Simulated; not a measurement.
## Electronic structure of CsSnF3 in real space

The calculation's input:

```
crystal:
  lattice:
    - [4.8604552534, 0.0, 0.0]
    - [0.0, 4.8604552534, 0.0]
    - [0.0, 0.0, 4.8604552534]
  atoms:
    - { symbol: Cs, position: [0.0, 0.0, 0.0] }
    - { symbol: Sn, position: [0.5, 0.5, 0.5] }
    - { symbol: F, position: [0.0, 0.5, 0.5] }
    - { symbol: F, position: [0.5, 0.0, 0.5] }
    - { symbol: F, position: [0.5, 0.5, 0.0] }
basis:
  ecutwfc: 500
kpoints:
  mp_grid: { grid: [6, 6, 6] }
hamiltonian:
  xc: r2scan
scf:
  occupations: { method: gaussian, width: 0.02 }
output:
  forces: true
  stress: true
  eigenvalues: true
  write_density: true
  write_potential: true
  elf: true
  volumetric_format: npy
relax:
  adjacent_minimum: "off"
  f_tol: 0.01
  max_steps: 60
  cell: { stress_tol: 0.1 }
```

Run with:

```sh
dft run input.yaml --threads 1 --pin off --max-ram 2560MiB --backend cpu --events-out ev --progress --plain --runs-dir out
```

Below, planes, directions and counts refer to the conventional cell (a = 4.73 Å, b = 4.73 Å, c = 4.73 Å, α = 90.00°, β = 90.00°, γ = 90.00°).

The fields are those of the relaxed geometry.

Space group Pm-3m.

Computed with DFT r2SCAN, scalar-relativistic, plane waves, PAW.

Core electrons are frozen (PAW), and the valence fields are smoothed inside the atomic spheres.

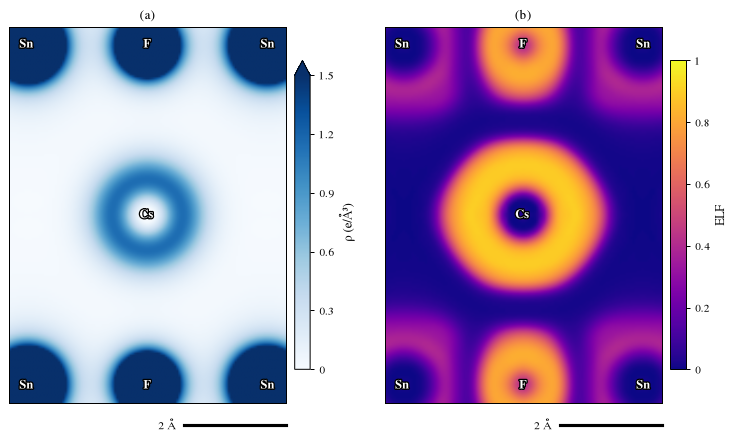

Figure 1. (a) valence electron density; (b) ELF on the (110) plane of the conventional cell.

> Describe what can be read from this map.

The plane passes through Cs, Sn and F nuclei. Sn–F (2.37 Å): the density is about 0.32 e/Å³ at the midpoint; the ELF is about 0.15 at the midpoint; no localised pair shows between them. Cs–F (3.35 Å): the density is about 0.07 e/Å³ at the midpoint, with its minimum of 0.05 e/Å³ about 1.8 Å from Cs; the ELF is about 0.05 at the midpoint: a closed-shell, largely ionic contact. Between the atoms the lowest density in this plane is 0.006 e/Å³. The features right at Cs lie inside the PAW spheres, where the map follows smoothed inner orbitals and isn't to be read closely.

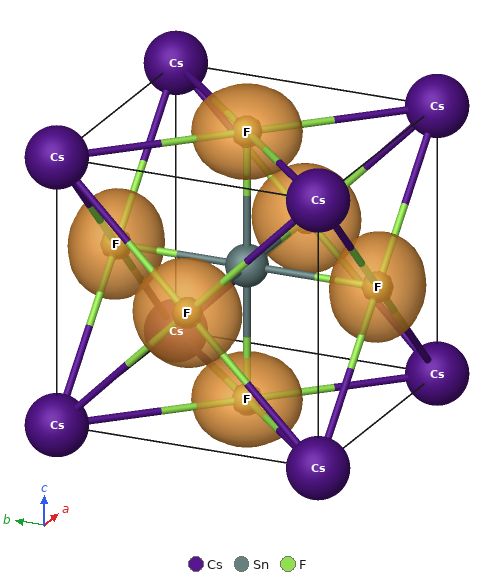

Figure 2. Isosurface of the ELF at 0.65 (orange), seen at an oblique angle. Only the valence region is drawn (cores and ρ < 0.01 e/Å³ removed). Sticks mark near contacts.

> Identify the bonds, lone pairs and shells in this picture.

The surface consists of three regions wrapped around F (the valence shell of each), counted in one cell of 5 atoms. Regions shared between cells count once.

> Metal or insulator at this level of theory?

It is gapped, with a Kohn–Sham gap of 1.8 eV at the computed k-points (the band edges may lie off the mesh, which would make the gap smaller).

The r2SCAN cell relaxation behind this (5 atoms in its input) took 53 s of wall time on one thread of Intel Xeon Platinum 8259CL (Skylake/Cascade Lake), with a peak memory of 0.68 GiB. The host was shared, so the time is rough. The program was a development build.
